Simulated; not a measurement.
A series of calculations on Zr$_{8}$AsO$_{15}$ and related structures

**1. Relaxation**

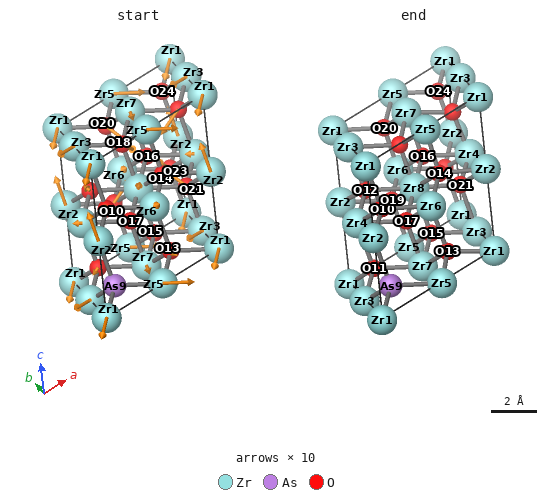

The structure of a defect cell of composition Zr8AsO15 (cell charge −1) before (left) and after (right) a relaxation, at one scale. The orange arrows give the displacements, magnified 10 times.

The picture is a ball-and-stick view of the cell of the calculation, seen slightly off an axis.

Computed with DFT, PBE, plane-wave PAW, default files, scalar-relativistic. Set-up: plane-wave cutoff 420 eV; k-point mesh 3 × 3 × 3; occupations fermi dirac; smearing width 0.01 eV; no spin polarisation; atoms relaxed in a fixed cell; force threshold 0.03 eV/Å; at most 40 steps.

### Describe what moved and what it gained.

After 4 accepted moves (5 points after the start) the energy has fallen by 2.564 eV per cell of the calculation. The largest force component goes from 3.7 to 0.028 eV/Å. 1 step only repeated the SCF at the same geometry. The largest moves, 0.15 Å, are those of Zr atoms. By element the largest moves are Zr 0.15 Å, O 0.14 Å. As stays in place. The lattice vectors keep their values. Among the contacts that change: Zr–Zr 3.599 → 3.360 Å, O–Zr 2.204 → 2.057 Å, As–Zr 2.204 → 2.351 Å, O–Zr 2.204 → 2.334 Å. Bond angles that change, for instance: Zr–O–Zr 109.5° → 103.9°, Zr–O–Zr 109.5° → 113.3°.

Limits of the set-up: the periodic images lie only 7.2 Å apart, so the values are limited by the cell's size; the cell is charged, on a uniform background, and energies carry no finite-size correction.

**2. Relaxation**

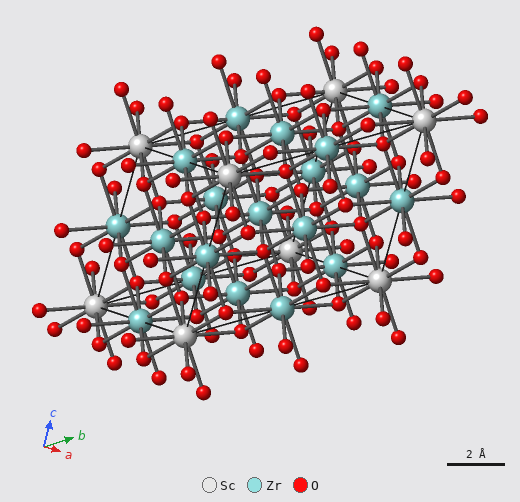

Starting structure of a defect cell of composition Zr7ScO16. Style: ball-and-stick. Shown: the cell of the calculation, slightly off an axis.

Computed with DFT, PBE, plane-wave PAW, default files, scalar-relativistic.

Input
```yaml
crystal:
  lattice:
    - [0.0, 5.0901454116, 5.0901454116]
    - [5.0901454116, 0.0, 5.0901454116]
    - [5.0901454116, 5.0901454116, 0.0]
  atoms:
    - { symbol: Sc, position: [0.0, 0.0, 0.0], spin: 1.0 }
    - { symbol: Zr, position: [0.0, 0.0, 0.5] }
    - { symbol: Zr, position: [0.0, 0.5, 0.0] }
    - { symbol: Zr, position: [0.0, 0.5, 0.5] }
    - { symbol: Zr, position: [0.5, 0.0, 0.0] }
    - { symbol: Zr, position: [0.5, 0.0, 0.5] }
    - { symbol: Zr, position: [0.5, 0.5, 0.0] }
    - { symbol: Zr, position: [0.5, 0.5, 0.5] }
    - { symbol: O, position: [0.125, 0.125, 0.125] }
    - { symbol: O, position: [0.125, 0.125, 0.625] }
    - { symbol: O, position: [0.125, 0.625, 0.125] }
    - { symbol: O, position: [0.125, 0.625, 0.625] }
    - { symbol: O, position: [0.625, 0.125, 0.125] }
    - { symbol: O, position: [0.625, 0.125, 0.625] }
    - { symbol: O, position: [0.625, 0.625, 0.125] }
    - { symbol: O, position: [0.625, 0.625, 0.625] }
    - { symbol: O, position: [0.375, 0.375, 0.375] }
    - { symbol: O, position: [0.375, 0.375, 0.875] }
    - { symbol: O, position: [0.375, 0.875, 0.375] }
    - { symbol: O, position: [0.375, 0.875, 0.875] }
    - { symbol: O, position: [0.875, 0.375, 0.375] }
    - { symbol: O, position: [0.875, 0.375, 0.875] }
    - { symbol: O, position: [0.875, 0.875, 0.375] }
    - { symbol: O, position: [0.875, 0.875, 0.875] }
magnetization:
  spin_polarized: true
kpoints:
  mp_grid: { grid: [3, 3, 3] }
scf:
  occupations: { method: fermi_dirac, width: 0.01 }
hamiltonian:
  xc: pbe
  pseudopotentials: { kind: paw }
output:
  forces: true
  stress: true
  populations: true
  efg:
    quadrupole_moments_barn: { Sc: -0.22, Zr: -0.176, O: -0.02558 }
    contact_densities: true
  write_density: true
  write_potential: true
  elf: true
  volumetric_format: npy
relax:
  f_tol: 0.03
  max_steps: 40
```

Command:
```bash
dft run input.yaml --threads 1 --pin off --max-ram 3072MiB --backend cpu --events-out ev --progress --plain --runs-dir out
```

Predict the outcome.

After 1 accepted move (2 points after the start) the energy has fallen by 50.2 meV per cell of the calculation. Largest force component: 0.23 eV/Å at the start, 0.011 eV/Å at the end. 1 step only repeated the SCF at the same geometry. The largest moves, 0.025 Å, are those of 8 atoms (O9, O10, O11, O13 and others). O9 goes along [1 1 1]. Zr and Sc stay in place. The cell doesn't change. Among the contacts that change: Sc1–O10 2.204 → 2.230 Å, Zr8–O12 2.204 → 2.192 Å, Zr2–O10 2.204 → 2.196 Å, Zr2–O12 2.204 → 2.208 Å. The program noted that the starting moments weren't kept.

Step by step:

| step | E − E(0), meV/atom | largest force component, eV/Å | note |
| --- | --- | --- | --- |
| 0 | 0.00 | 0.2347 |  |
| 1 | -2.09 | 0.0110 |  |
| 2 | -2.09 | 0.0110 | same geometry, SCF repeated |

Limits of the set-up: the periodic images lie only 7.2 Å apart, so the values are limited by the cell's size.

**3. Defect**

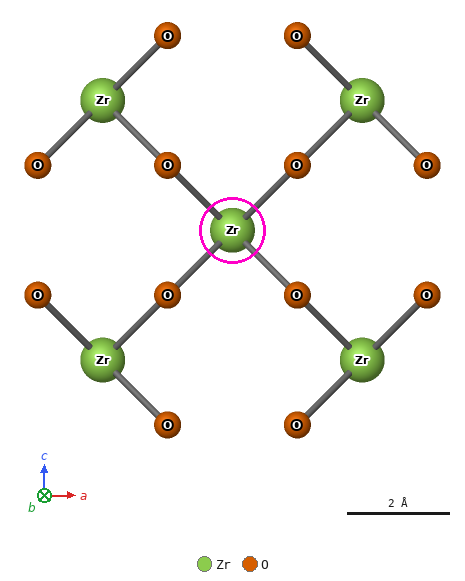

Perfect ZrO2. The picture is a ball-and-stick view of the atoms within 4.6 Å of one point, in a slice 4.2 Å thick across the line of sight, seen along the b axis.

Level of theory: DFT, PBE, plane-wave PAW, default files, scalar-relativistic. Set-up: plane-wave cutoff 420 eV; k-point mesh 3 × 3 × 3; occupations fermi dirac; smearing width 0.01 eV; no spin polarisation. The axes drawn are those of the host's conventional cell.

A zirconium atom is replaced by tin at the ringed place, in charge state 0. The supercell has 24 sites, and the atoms are relaxed at the host's cell.

### How do the neighbours respond?

In the host the Zr atom has 8 O at 2.20 Å; the Sn atom ends with 8 O at 2.20 Å. Of the host's atoms, an oxygen atom moves furthest from its site, by 0.01 Å.

The relaxed defect, seen from the same direction:

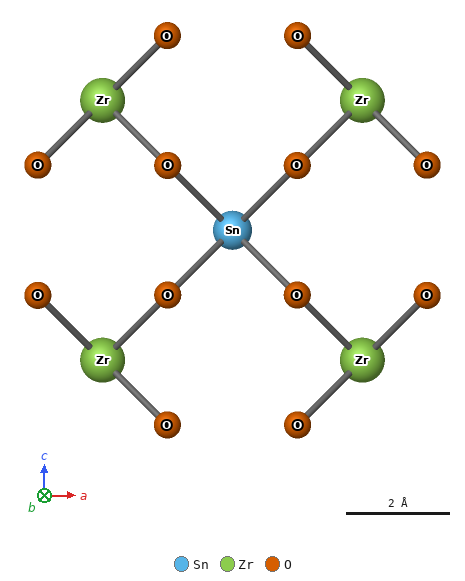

Limits of the set-up: the periodic images lie only 7.2 Å apart, so the values are limited by the cell's size.

Cost: 3 timed runs behind this (inputs of 24 atoms) took 29 to 80 s of wall time each, on one thread of Arm Neoverse V1 (where recorded). Some machines were shared, and the program was a development build.
